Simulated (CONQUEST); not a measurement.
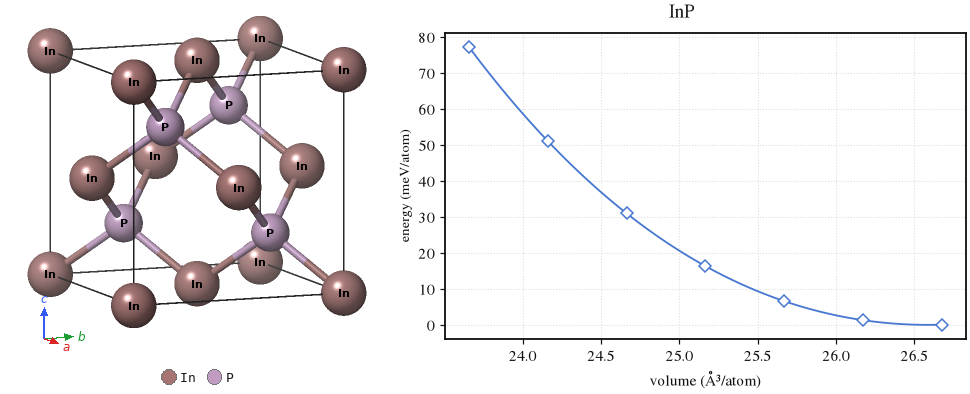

Plotted: energy against volume for InP, space group F-43m (No. 216). The conventional cell is drawn beside the plot.

The given structure:
```
CELL_PARAMETERS angstrom
4.14435 0.00000 0.00000
0.00000 4.14435 0.00000
0.00000 0.00000 5.86100
ATOMIC_POSITIONS crystal
In 0.00000 0.00000 0.00000
In 0.50000 0.50000 0.50000
P 0.00000 0.50000 0.25000
P 0.50000 0.00000 0.75000
```

Calculation (CONQUEST 1.3): DFT in numerical atomic orbitals with pseudopotentials, no spin polarisation; energies at scaled volumes of the given cell, shape and fractions fixed, counted from the fit's minimum, third-order Birch-Murnaghan fit. Level: PBE.

- k mesh: 7×7×5
- occupations: Fermi–Dirac
- smearing width: 0.05 eV
- potentials: PseudoDojo NC PBE
- program settings: basis DZP, grid points 40,40,60

This calculation gives: equilibrium volume 26.59 Å³/atom and bulk modulus 62.4 GPa.

Now In is replaced by Al on all its sites, which gives AlP in the same structure. How do these quantities change?

The equilibrium volume falls from 26.59 to 21.09 Å³/atom (−21 %) and the bulk modulus rises from 62.4 to 84.1 GPa (+35 %).

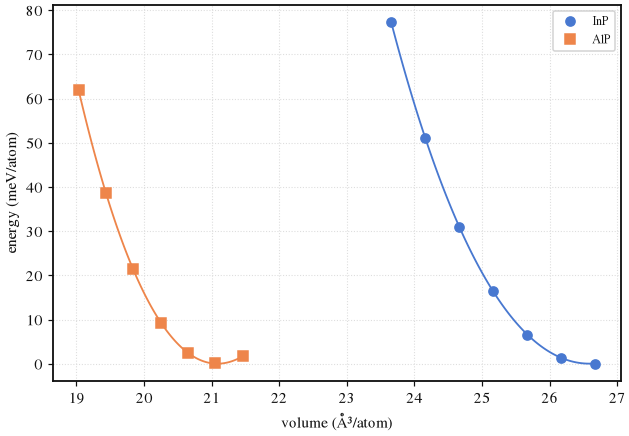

The two results together.

For InP, limits of the calculation: the fit and the printed pressures don't fully agree, or the minimum lies near the end of the range.

V0 and the bulk modulus come from third-order Birch–Murnaghan fits.

Time and hardware: of two timed runs behind this (PBE equation of state), the shorter needed 4.2 min of wall time and the longer 5.8 min, on one thread of AMD EPYC 9R14 (Zen 4) or Intel Xeon 6975P-C (Granite Rapids). The hosts were shared with other jobs, which can slow a run.
